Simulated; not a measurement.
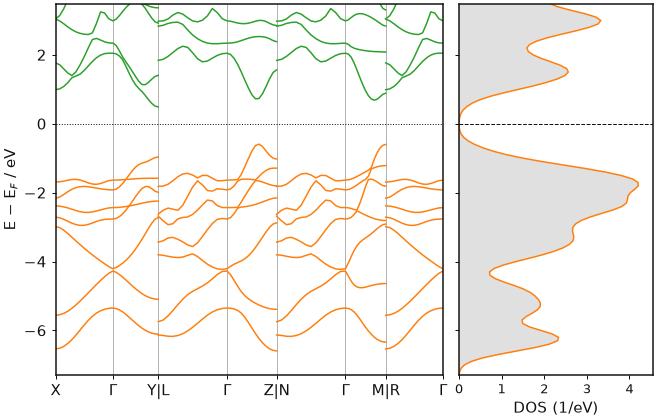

Band structure and density of states. Energies are counted from the Fermi level. The DOS curve is built from the levels of the k mesh with Gaussians 0.55 eV wide, which also blur the band edges; ripples of that width can come from the mesh.

Calculation on InSe, space group C2/m (No. 12), 4 atoms in the primitive cell; a = 6.18 Å, b = 6.18 Å, c = 5.16 Å, α = 108.35°, β = 108.35°, γ = 38.85°.

Level of theory: PBEsol, built-in PAW, no spin polarisation, no spin-orbit coupling, 6×6×5 k mesh, 420 eV cutoff.

What does the band structure say about the gap?

The material is gapped. The gap along this path is 1.08 eV and indirect, from the valence-band top between Γ and Z to the conduction-band bottom at Y; the smallest direct gap is 1.32 eV, between Γ and Z.

How much do the top valence band and the lowest conduction band disperse along the path?

The top valence band spans 1.2 eV and the lowest conduction band 1.8 eV.

What are the direct gaps at X and Γ?

The direct gaps are 2.68 eV at X and 3.68 eV at Γ.

Spin-orbit coupling is left out, which matters for In and Se. The PAW data sets were made with another functional. The cell is under a strain of +2 % (uniaxial). LDA, GGA and most meta-GGA functionals understate gaps. The cell comes from a database of computed structures, and whether it is the stable form of this composition wasn't checked. In reduced coordinates of the cell that was run, X is (0, 0.5, 0), Y is (0, 0, −0.5), L is (0, 0.5, −0.5), Z is (−0.5, −0.5, 0.5), N is (−0.5, 0, 0.5), M is (−0.5, −0.5, 0) and R is (−0.5, 0, 0).

The PBEsol band structure behind this (4 atoms in its input) took 14 s (wall time) on 2 threads of Arm Neoverse V1, with a peak memory of 0.52 GiB. Launch command: `dft run input.yaml --threads 2 --pin off --max-ram 5632MiB --backend cpu --events-out ev --progress --plain --runs-dir out`. The host was shared with other jobs. The program was a development build.
